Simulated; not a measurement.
## BN: 5 runs along one coordinate

System: BN (Imm2, 2 atoms in the cell).
Method: DFT r2SCAN, scalar-relativistic, plane waves, PAW, no spin polarisation.

The 5 runs differ only in the geometry, by a shift of atoms along one path in a fixed cell. The shift s is measured from run 3: B1 moves along the Cartesian direction (1.00, 0.00, 0.00), and N2 with it in fixed proportion. The structure derives from a Materials Project entry.

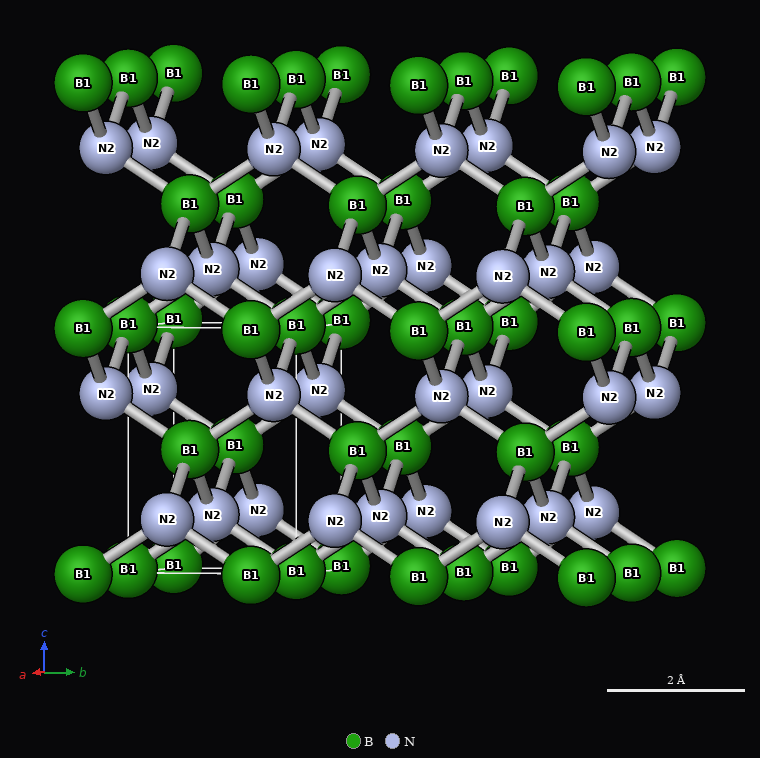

Figure 1. The structure of run 3 (ball-and-stick view of the cell 2 times as large as that of the calculation, set on its symmetry axes, repeated 2 × 3 × 2, seen at an oblique angle; atoms are numbered from 1 in the order of the input). An atom can appear more than once, as a periodic image.

### Input of run 3
```yaml
crystal:
  lattice:
    - [0.0, 1.8048137551, 1.8048137551]
    - [1.8048137551, 0.0, 1.8048137551]
    - [1.8048137551, 1.8048137551, 0.0]
  atoms:
    - { symbol: B, position: [-0.0138518448, 0.0138518448, 0.0138518448] }
    - { symbol: "N", position: [0.7606902579, 0.7393097421, 0.7393097421] }
basis:
  ecutwfc: 500
kpoints:
  mp_grid: { grid: [12, 12, 12] }
hamiltonian:
  xc: r2scan
scf:
  occupations: { method: gaussian, width: 0.05 }
output:
  forces: true
  stress: true
  eigenvalues: true
```

Command:
```bash
dft run input.yaml --threads 2 --pin off --max-ram 5120MiB --backend cpu --events-out ev --progress --plain --runs-dir out
```

Lattice vectors (Å) and fractional positions of run 3:
```
   0.000000    1.804814    1.804814
   1.804814    0.000000    1.804814
   1.804814    1.804814    0.000000
B  -0.013852  0.013852  0.013852
N   0.760690  0.739310  0.739310
```

Run 2 differs from it as follows:
```diff
-    - { symbol: B, position: [-0.0138518448, 0.0138518448, 0.0138518448] }
-    - { symbol: "N", position: [0.7606902579, 0.7393097421, 0.7393097421] }
+    - { symbol: B, position: [-0.0069259224, 0.0069259224, 0.0069259224] }
+    - { symbol: "N", position: [0.7553451289, 0.7446548711, 0.7446548711] }
```

### Results, with one run withheld

| run | shift s of B1 (Å) | free energy per atom, from the lowest run given (meV) | pressure (GPa) | gap on the mesh (eV) | force along the path (eV/Å) |
| --- | --- | --- | --- | --- | --- |
| 1 | −0.1500 | 137.93 | 9.26 | 3.43 | 7.167 |
| 2 | −0.0250 | ? | ? | ? | ? |
| 3 | 0.0000 | 0.00 | 2.38 | 4.18 | −3.773 |
| 4 | 0.0250 | 58.34 | 5.28 | 3.79 | −5.541 |
| 5 | 0.0750 | 236.75 | 14.24 | 3.11 | −8.609 |

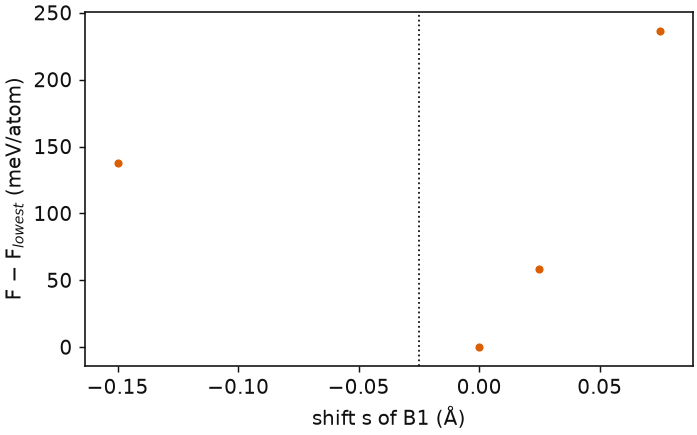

Figure 2. Free energy per atom of the runs given; the dotted line marks run 2.

Fit the runs given and predict run 2.

A quadratic polynomial in the coordinate, fitted to the 4 runs given, misses them by at most 1.23 meV per atom. With x = s + 0.0125, it reads F = −18.649 + 1343.3 x + 18049 x² (meV per atom). At run 2 it gives −32.62 meV per atom, and the run itself gives −35.60. The slope of the fit gives a force −dF/ds of −1.784 eV/Å along the path (summed over the atoms that move), and the printed forces give −1.911 eV/Å. The fit has its minimum at s = −0.0497 Å. The fit misses that run by 2.98 meV per atom. The gap on the mesh lies between 3.11 eV (run 5) and 4.59 eV (run 2); run 2 has 4.59 eV. These are gaps of this functional on this mesh, which can miss the band edges; they aren't the measured gap.

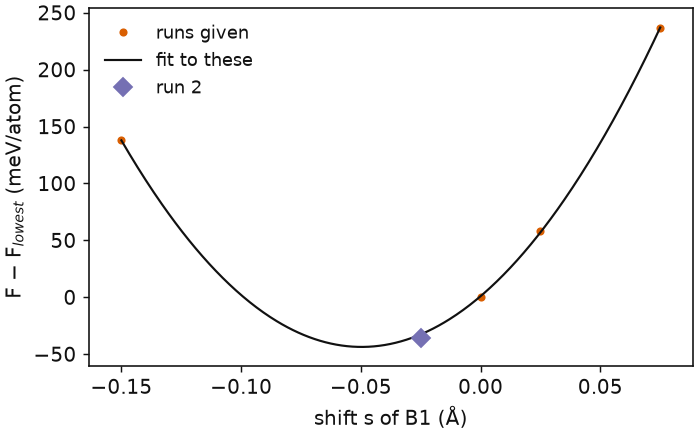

Figure 3. The fit and the withheld run.

### Output, shortened to warnings, some set-up lines, iterations and results (run 2)
```
Basis set: ecut = 500 eV, 307 PW (Γ), exchange–correlation on 80×80×80 points (64 copies of the dense FFT grid, shifted against one another)
Symmetry: 4 space group operations
k-points: 280 of 1728 (time reversal used)
Initial density: superposition of atomic densities (neutral atoms: chi_scale 0, normalization atom), corrected by the library's trained network
[...]
SCF iter   1: F=—  HF=-543.890520 eV  |F-HF|=—  |Δ(HF+E_count)|=         —  Δρ=1.17e-2  dr2=1.23e-2  dr2_τ=3.30e-1  ethr=1.77e-3  ⟨swp⟩=4.6  Hψ=14807  notcnv=0
SCF iter   2: F=—  HF=-543.982417 eV  |F-HF|=—  |Δ(HF+E_count)|=   9.19e-2  Δρ=6.54e-3  dr2=1.85e-3  dr2_τ=2.30e-4  ethr=1.54e-4  ⟨swp⟩=2.0  Hψ=6720  notcnv=0
SCF iter   3: F=—  HF=-543.982669 eV  |F-HF|=—  |Δ(HF+E_count)|=   2.52e-4  Δρ=1.60e-3  dr2=1.10e-4  dr2_τ=2.90e-5  ethr=2.32e-5  ⟨swp⟩=1.9  Hψ=2887  notcnv=0
SCF iter   4: F=—  HF=-543.982684 eV  |F-HF|=—  |Δ(HF+E_count)|=   1.51e-5  Δρ=1.61e-4  dr2=1.57e-6  dr2_τ=1.72e-7  ethr=1.38e-6  ⟨swp⟩=2.0  Hψ=3339  notcnv=0
SCF iter   5: F=—  HF=-543.982685 eV  |F-HF|=—  |Δ(HF+E_count)|=   1.19e-6  Δρ=6.17e-5  dr2=3.65e-7  dr2_τ=1.66e-8  ethr=1.97e-8  ⟨swp⟩=2.6  Hψ=3385  notcnv=0
SCF iter   6: F=-543.982685 eV  HF=-543.982685 eV  |F-HF|=2.27e-9  |Δ(HF+E_count)|=   4.64e-9  Δρ=1.03e-5  dr2=8.95e-9  dr2_τ=2.34e-10  ethr=1.25e-9  ⟨swp⟩=5.0  Hψ=11200  …
SCF 1 converged in 6 iterations: F = -543.982685 eV  dr2 = 8.95e-9
SCF converged after 6 iterations
Free energy (F): -543.982685 eV
Harris-Foulkes:  -543.982685 eV  (|F-HF|=2.27e-9)
Internal energy: -543.982685 eV  (E = F + TS)
E sigma→0 (E₀):  -543.982685 eV
Fermi energy:    13.763745 eV
--- Per-component energies (eV) ---
  E_band       = 22.317303
  E_kinetic    = 186.207505
  E_local      = -174.913879  (includes V_loc(G=0)·N_el)
  E_nonlocal   = 55.914546
  E_hartree    = 49.562226
  E_xc         = -92.370502
  E_vxc        = -127.848161  (∫ρ·V_xc dr)
  E_paw        = -209.491880  (= ΣΔE_a)
  E_vpaw       = -23.168274  (= ΣTr[D̂ρ^β])
  E_aug_tail   = 0.000018  (compensation charges beyond the density's cutoff)
  E_vtau       = 7.002178  (kinetic-family band-sum trace: ∫τ·v_τ [+ j·A + Jᵃ·Aᵃ] dr)
  E_ewald      = -358.842711
  E_core_change = -0.048007  (= ΣΔE_core)
  E_smearing   = -0.000000  (= −TS)
  E_closure    = -0.000000  (closes the sum)
  Σ components = -543.982685   (vs F -543.982685, Δ=0.00e0)
--- Forces (eV/Å), atoms counted from 1 ---
  atom   1  B     -1.07831766     0.00000000    -0.00000000
  atom   2  N      1.07829852    -0.00000000     0.00000000
  max |Σ_I F_I| component: 1.91e-5 eV/Å
--- Stress (GPa, compression-positive) ---
        0.465441       0.000000      -0.000000
        0.000000       0.705187      -0.487471
       -0.000000      -0.487471       0.705187
  P = ⅓ Tr σ = 0.6253 GPa (6.253 kbar)
```

Run times: 5 timed runs behind this (r2SCAN single point; inputs of 2 atoms) needed 3.1 to 3.9 s of wall time each (median 3.5 s), on 2 threads of virtual AMD Turin (Zen 5). The hosts were shared, so the times are rough. The program was a development build.
